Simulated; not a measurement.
Take the following structure.

```
CELL_PARAMETERS angstrom
1.58611 -2.74722 5.14278
1.58611 -2.74722 -5.14278
3.17222 5.49445 0.00000
ATOMIC_POSITIONS crystal
Al 0.08770 0.33665 0.65721
Al 0.55525 0.84487 0.64258
Al 0.08174 0.34572 0.16128
Al 0.59204 0.84677 0.17320
Ga 0.99261 0.76159 0.50037
Ga 0.49977 0.26876 0.49346
Ga 0.05498 0.72569 0.99808
Ga 0.50090 0.26455 0.99755
N 0.80388 0.95192 0.50013
N 0.30354 0.45581 0.49020
N 0.74015 0.97556 0.97697
N 0.31000 0.46893 0.99747
N 0.90037 0.51624 0.65427
N 0.38253 0.03941 0.65618
N 0.89962 0.53905 0.16860
N 0.43083 0.04328 0.17673
O 0.00000 0.00000 0.00000
```

Give a crystallographic description of this input.

Answer. Formula: Al₄Ga₄N₈O. The atoms as placed leave only P1. There are 17 atoms in the cell: 4 Al, 4 Ga, 8 N, 1 O. About every O there is one Al, one Ga and one N (1.83 Å to Al, 1.83 Å to Ga, 1.47 Å to N). The bonds build a three-dimensional framework.

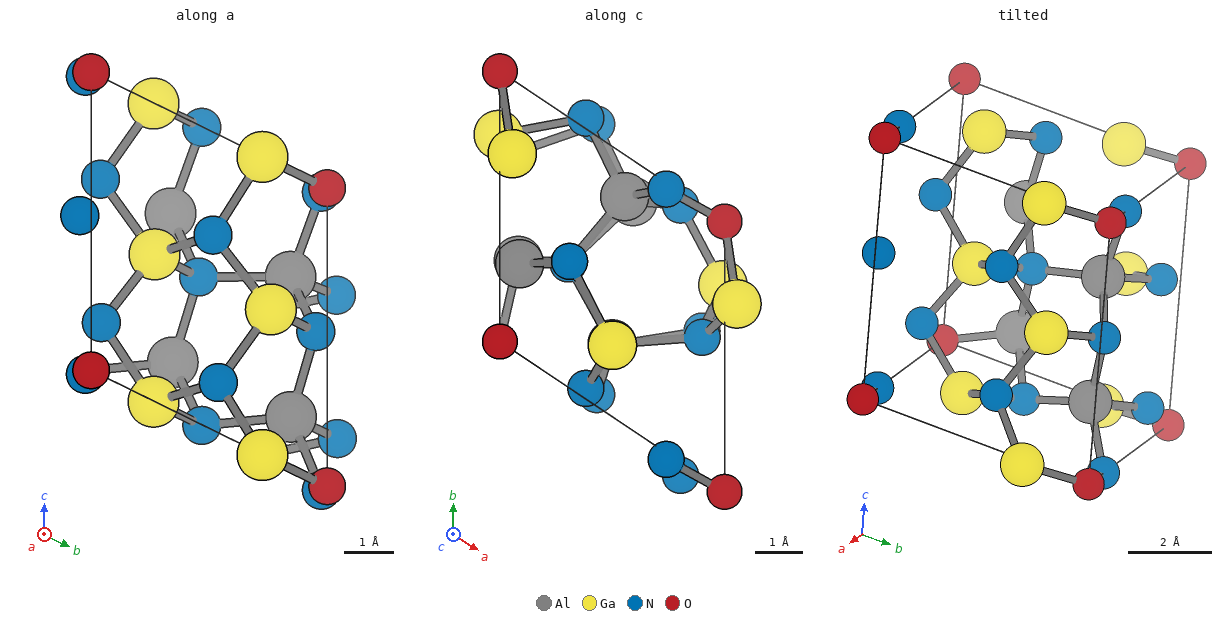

The figure gives a ball-and-stick picture of the atoms, viewed along the a axis, along the c axis and slightly off an axis. Thin lines show the simulation cell, with boundary atoms drawn in all their periodic places.

The starting point was a structure listed in the Materials Project, repeated into a supercell with a point defect put in. Later steps of the study changed the cell or its atoms. The atoms were relaxed in a fixed cell with the program, DFT PBE, scalar-relativistic, plane waves, PAW.

Run time: a run of the PBE relaxation behind this (17 atoms in its input) needed 14 s on 4 threads of AMD EPYC 9R45 (Zen 5), with a peak memory of 0.63 GiB. The command was `dft run input.yaml --threads 4 --pin off --max-ram 10240MiB --backend cpu --events-out ev --progress --plain --runs-dir out`. The host was shared, and the program was a development build.
